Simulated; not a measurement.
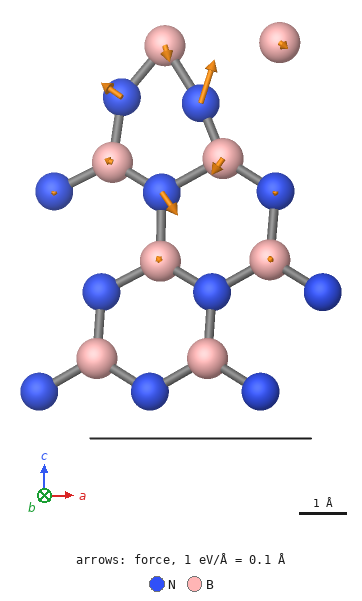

Starting geometry of a slab of composition BN (cut from the R3m phase) with the computed forces as orange arrows. The picture is a ball-and-stick view of the 1 × 2 repeat of the cell, outlined in the plane, without the vacuum (origin shifted), seen along the b axis.

Case: upper atoms moved at random (sigma 0.25 Å), then relaxed. The slab is the (1 0 1) face of BN. 6 atoms are held fixed.

Level of theory: DFT PBEsol, scalar-relativistic, plane waves, PAW. (plane-wave cutoff 420 eV; k-point mesh 6 × 8 × 1; occupations gaussian; smearing width 0.05 eV; no spin polarisation; dipole correction; atoms relaxed in a fixed cell; force threshold 0.02 eV/Å; at most 90 steps)

### Is this structure relaxed? If not, where do the atoms go?

It isn't relaxed: the largest force vector, on an N atom, is 9.80 eV/Å. The final displacements follow the starting forces only in part (cosine between the two patterns 0.64). The energy falls by 8.241 eV per cell of the calculation in 11 geometry steps. Largest force component left free by the constraints: 9.3 eV/Å at the start, 0.011 eV/Å at the end. The atom that moves furthest is an N atom (0.66 Å at 56° to the normal (+c side)). Largest moves by element: N 0.66 Å, B 0.42 Å. The cell stays as it was. Among the contacts that change: N–N 1.780 → 2.519 Å, B–N 2.172 → 1.472 Å, B–N 1.904 → 1.407 Å, B–N 1.327 → 1.557 Å. New near contacts form, among them: B–N (1.90 → 1.41 Å), B–N (2.17 → 1.47 Å). Among the angles between lasting bonds that change: B–N–B 170.0° → 112.3°, N–B–N 73.7° → 122.1°, N–B–N 93.2° → 122.0°. The run took 13 min on 2 threads of Intel(R) Xeon(R) Processor @ 2.50GHz (Skylake/Cascade Lake), on a shared host, peak memory 0.82 GiB.
